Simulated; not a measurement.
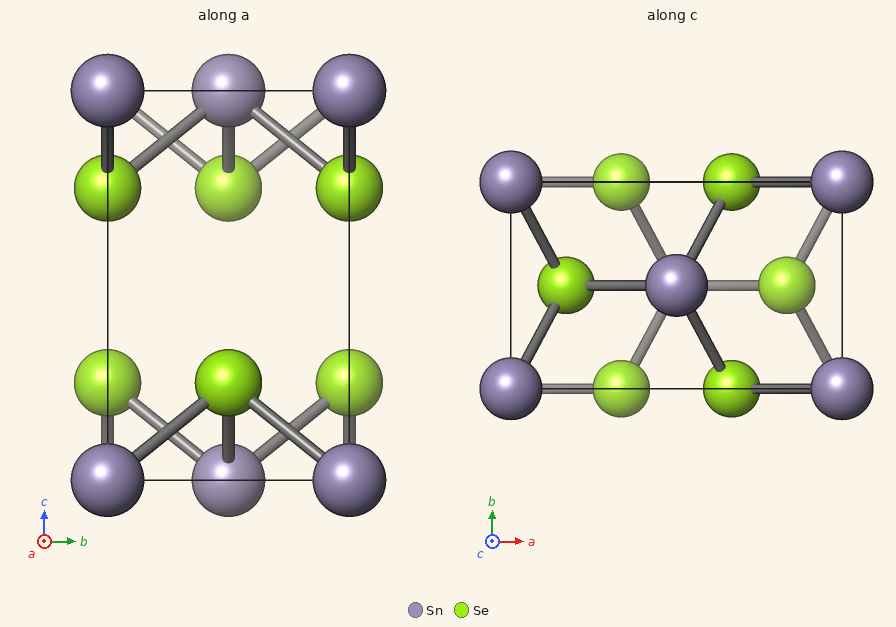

A ball-and-stick rendering, viewed along the a axis and along the c axis. One conventional unit cell is outlined, and atoms on its boundary appear in each equivalent place.

SnSe2, space group C2/m (No. 12), a = 6.11 Å, b = 3.81 Å, c = 6.14 Å, α = 90.00°, β = 90.00°, γ = 90.00°.

Setup: unnamed code, DFT LDA, scalar-relativistic, plane waves, PAW; an energy cutoff of 420 eV, k-points about 0.23 Å⁻¹ apart, Gaussian smearing of 0.05 eV, no spin polarisation.

Question: What is the electronic character?

Answer: A semiconductor at this level, with a gap of 0.18 eV on the k-mesh (the true edges may lie between mesh points, so the gap can be somewhat smaller).

Question: How far is the cell from zero pressure?

Answer: The computed pressure is 7.6 GPa (compressed: it would expand). The stress isn't hydrostatic: its largest component is 11.8 GPa in size.

It derives from a structure as deposited in the Crystallography Open Database. The cell was then strained or its atoms displaced on purpose. It was the input of a calculation with the program.

At this level of theory the cell isn't at rest (compressed, at 8 GPa and forces up to 1.0 eV/Å), so its distances can differ from those at equilibrium, the more so the softer the solid.

The LDA single point behind this (3 atoms in its input) took 10 s of wall time on one thread (processor not recorded). The program was a development build.
